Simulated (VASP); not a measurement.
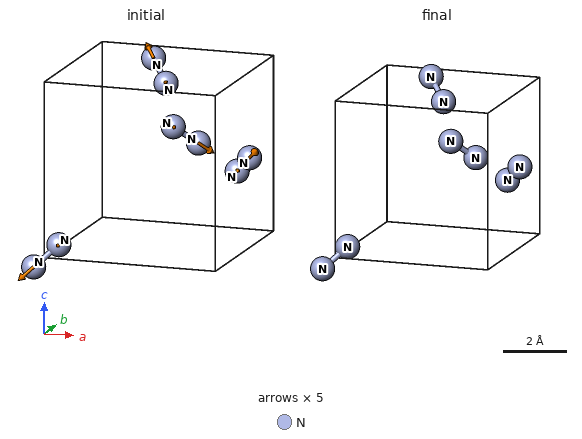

The structure of solid N (set up in P2_13) before (left) and after (right) a relaxation, at one scale. The orange arrows give the displacements (the part carried along by the change of the cell is left out), 5 times their true length.

A ball-and-stick model of the cell of the calculation, seen slightly off an axis.

The run lets cell and atoms move.

Computed with VASP 6.6.1, Kohn-Sham DFT of a periodic cell, LDA, VASP PAW LDA potentials, recommended.

The input:
```
SYSTEM = N
  PREC = Accurate
  ENCUT = 600
  EDIFF = 1E-6
  ISMEAR = 0
  SIGMA = 0.02
  LREAL = .FALSE.
  LASPH = .TRUE.
  NELM = 80
  ALGO = Normal
  ISIF = 3
  LWAVE = .FALSE.
  LCHARG = .FALSE.
  IBRION = 2
  NSW = 60
  EDIFFG = -0.005
  KPAR = 4
```

Command:
```bash
cat potpaw_LDA.64/N/POTCAR > POTCAR
mpirun -np 4 vasp_std > vasp.out
```

**What changed between the two?**

The relaxation stopped without meeting its thresholds, so the last structure isn't shown to be converged. The energy falls by 0.213 eV per cell of the calculation in 59 geometry steps. Largest force component: 0.22 eV/Å at the start, 0.029 eV/Å at the end. Pressure: −1.10 GPa at the start and −0.11 GPa at the end. The largest moves relative to the cell, 0.14 Å, are those of N atoms. The volume changes by −29.2 %, with a = b = c 5.815 → 5.183 Å (−10.9 %). The space group (tolerance 0.01 Å) goes from P2_13 (No. 198) to Pa-3 (No. 205). At step 1 the optimiser overshot: the energy rose above the start, and later steps came back. The volume changes by over a tenth within one run on a fixed set of plane waves, so the end point should be relaxed again from the new cell.

Limits of the set-up: without a dispersion correction the spacing of layers or molecules that only dispersion holds together is unreliable.

Cost: the LDA cell relaxation behind this (8 atoms in its input) lasted 9.2 min of wall time on 4 MPI ranks of AMD EPYC 7R13 (Zen 3). The host was shared, so the time is rough.
